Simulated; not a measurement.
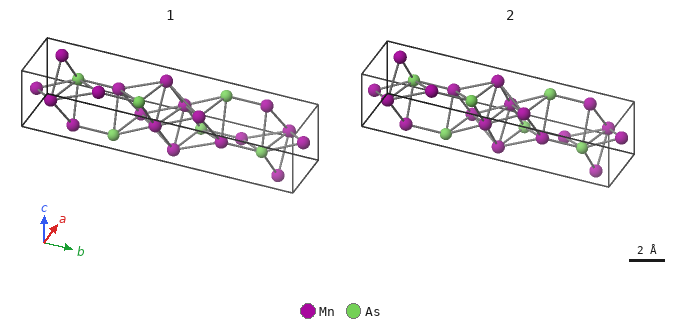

Two geometries of solid Mn3As (built on the database_63 type) (coarse preliminary run), drawn at one scale. One is the start of a relaxation, the other its converged end. Style: ball-and-stick. Shown: the conventional cell (2 times the calculation's cell), from a free direction. Lengths and directions refer to the drawn axes.

Computed with an electronic-structure code, DFT PBE, scalar-relativistic, plane waves, PAW. Set-up: plane-wave cutoff 420 eV; k-point mesh 6 × 6 × 4; occupations gaussian; smearing width 0.1 eV; collinear spin; cell and atoms relaxed; force threshold 0.04 eV/Å; at most 70 steps.

### Which geometry has the lower energy?

Structure 2 is the relaxed one. Case: structure listed in a database for this formula (Cmcm, No. 63). After 7 accepted moves (8 points after the start) the energy has fallen by 1.667 eV per cell of the calculation. The largest force component goes from 0.6 to 0.035 eV/Å. The pressure goes from −11.49 to −0.11 GPa. The SCF was repeated once at an unchanged geometry on a basis and grid sized afresh for the cell, which shifted the energy by 5.3 meV per cell of the calculation at most. The largest moves relative to the cell, 0.16 Å, are those of Mn atoms. Largest moves by element: Mn 0.16 Å, As 0.03 Å. Cell: a 3.658 → 3.682 Å (+0.6 %), b 17.022 → 15.512 Å (−8.9 %), c 3.877 → 3.643 Å (−6.0 %). Volume −13.8 %. Some distances before and after: Mn–Mn 2.812 → 2.448 Å, Mn–Mn 3.003 → 2.688 Å, Mn–Mn 2.686 → 2.427 Å, Mn–Mn 2.672 → 2.452 Å. The space group stays Cmcm (No. 63). The program noted that the starting moments weren't kept. The run may lie on a higher electronic state than the lowest, so the end point isn't shown to be the ground-state structure. Cost: 7.6 min on 4 threads of Intel(R) Xeon(R) Platinum 8259CL CPU @ 2.50GHz (Skylake/Cascade Lake), with other jobs on the host, peak memory 1 GiB.

Limits of the set-up: the k-point mesh may be coarse for a cell with partly filled bands.
